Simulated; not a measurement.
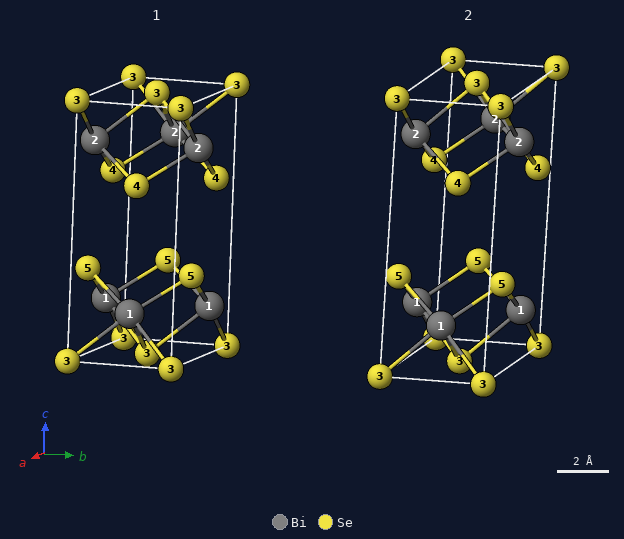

Two geometries of solid Bi$_{2}$Se$_{3}$ (set up in C2/m), drawn at one scale. One is the start of a relaxation, the other its converged end. The picture is a ball-and-stick view of the conventional cell (2 times the calculation's cell), seen slightly off an axis. Lengths and directions refer to the drawn axes.

All numbers below come from DFT PBE, scalar-relativistic, plane waves, PAW. Set-up: plane-wave cutoff 420 eV; k-point mesh 6 × 6 × 6; occupations gaussian; smearing width 0.02 eV; no spin polarisation; cell relaxed at fixed a, b, gamma; force threshold 0.008 eV/Å; at most 40 steps.

Which one is relaxed?

Answer. Structure 1 is the relaxed one. Case: biaxial strain in the a-b plane of +4.0 %; c and atoms relaxed. The largest moves relative to the cell, 0.51 Å, are those of Se4 and Se5. Se4 goes along +a. By element the largest moves are Se 0.51 Å, Bi 0.29 Å. The volume changes by −2.7 %, with a 7.088 → 7.169 Å (+1.1 %), b unchanged at 4.357 Å, c 11.136 → 10.501 Å (−5.7 %), β 101.4° → 91.7°. Among the contacts that change: Bi1–Se3 3.181 → 3.126 Å, Bi1–Se5 2.951 → 2.906 Å, Bi1–Se5 (another image) 2.832 → 2.869 Å, Bi1–Se3 (another image) 3.075 → 3.108 Å. The space group stays C2/m (No. 12). Over 11 accepted moves (13 points after the start) the energy falls by 57.3 meV per cell of the calculation. The largest force component goes from 0.3 to 0.00048 eV/Å. Pressure: −1.41 GPa at the start and −0.72 GPa at the end. The line search rejected the trial step at point 9 of the run, counted from 0. The SCF was repeated once at an unchanged geometry on a basis and grid sized afresh for the cell, which shifted the energy by 0.3 meV per cell of the calculation at most. The run took 4.3 min on 1 thread of Intel(R) Xeon(R) 6975P-C (Granite Rapids), on a shared host, peak memory 0.72 GiB.

Limits of the set-up: without a dispersion correction the spacing of layers or molecules that only dispersion holds together is unreliable.
